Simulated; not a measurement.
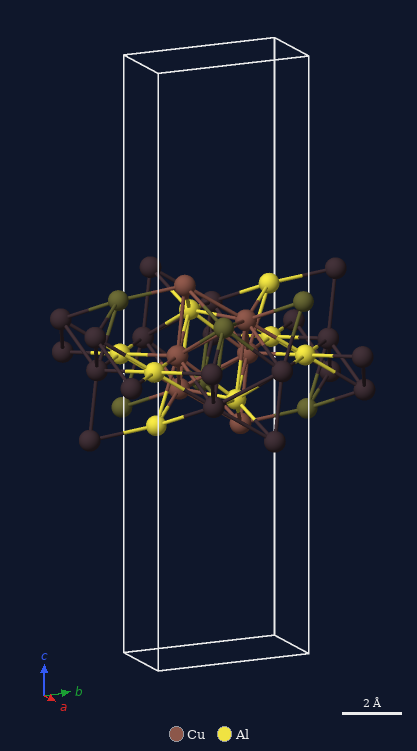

A ball-and-stick picture of a crystal structure, seen slightly off an axis. The simulation cell is outlined; an atom on or near a face, edge or corner is repeated at each equivalent position. Bonds that leave the box are completed with the atoms at their other ends, in fainter colours. Cell: a = 4.059 Å, b = 6.307 Å, c = 20.613 Å, α = 90.00°, β = 90.00°, γ = 108.77°.

Notes on the structure:

- The structure is one of Al5Cu6.
- With Z = 1, the cell contains 5 Al, 6 Cu.

Provenance: a structure as deposited in the Crystallography Open Database, from which, or from its relaxed cell, a slab was cut. The atoms were relaxed in a fixed cell with DFT PBEsol, scalar-relativistic, plane waves, PAW.

The PBEsol relaxation behind this (11 atoms in its input) took 26 min (wall time) on one thread of Intel Xeon at 2.5 GHz (Skylake/Cascade Lake), with a peak memory of 1.1 GiB. The host was shared, so the time is rough. The program was a development build.
